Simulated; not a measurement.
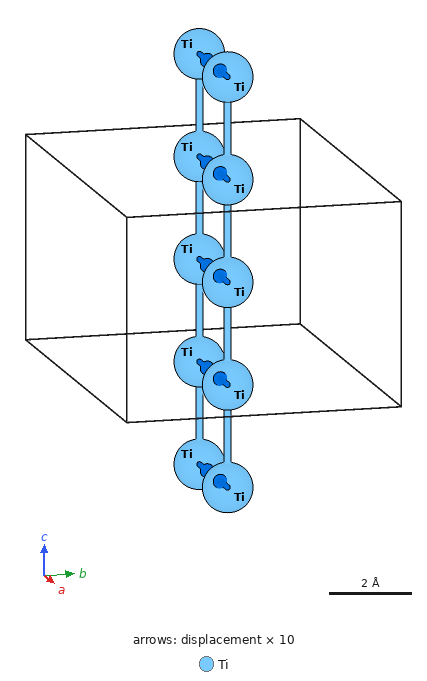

A relaxation of a wire of composition Ti. The starting structure is drawn; blue arrows show the displacements (the part carried along by the change of the cell is left out), magnified 10 times.

The picture is a ball-and-stick view of the cell of the calculation, with the vacuum cut short, seen slightly off an axis.

Case: ladder chain of atoms.

The calculation used DFT PBE, scalar-relativistic, plane waves, PAW. Settings: plane-wave cutoff 420 eV; k-point mesh 1 × 1 × 13; occupations gaussian; smearing width 0.05 eV; collinear spin; cell relaxed at fixed a, b, alpha, beta, gamma; force threshold 0.01 eV/Å; at most 45 steps.

What did the optimiser do to the structure, and how much energy did it gain?

The largest moves relative to the structure's centre, 0.11 Å, are those of Ti atoms. Along the periodic axis the drawn cell goes c 5.181 → 5.404 Å (+4.3 %). Among the contacts that change: Ti–Ti 2.720 → 2.510 Å, Ti–Ti 2.591 → 2.702 Å. Over 4 accepted moves (6 points after the start) the energy falls by 0.253 eV per cell of the calculation. The largest force component goes from 0.68 to 0.0048 eV/Å. The line search rejected the trial step at point 3 of the run, counted from 0. At 1 point the geometry stayed and the basis and grid were re-selected for the new cell (energy shift of 0.4 meV per cell of the calculation at most each time).

Limits of the set-up: the k-point mesh may be coarse for a cell with partly filled bands.

Timing: the PBE cell relaxation behind this (4 atoms in its input) took 1.8 min on 2 threads of Arm Neoverse V2, with a peak memory of 0.9 GiB. Command: `dft run input.yaml --threads 2 --pin off --max-ram 5120MiB --backend cpu --events-out ev --progress --plain --runs-dir out`. The host was shared, so the time is rough. The program was a development build.
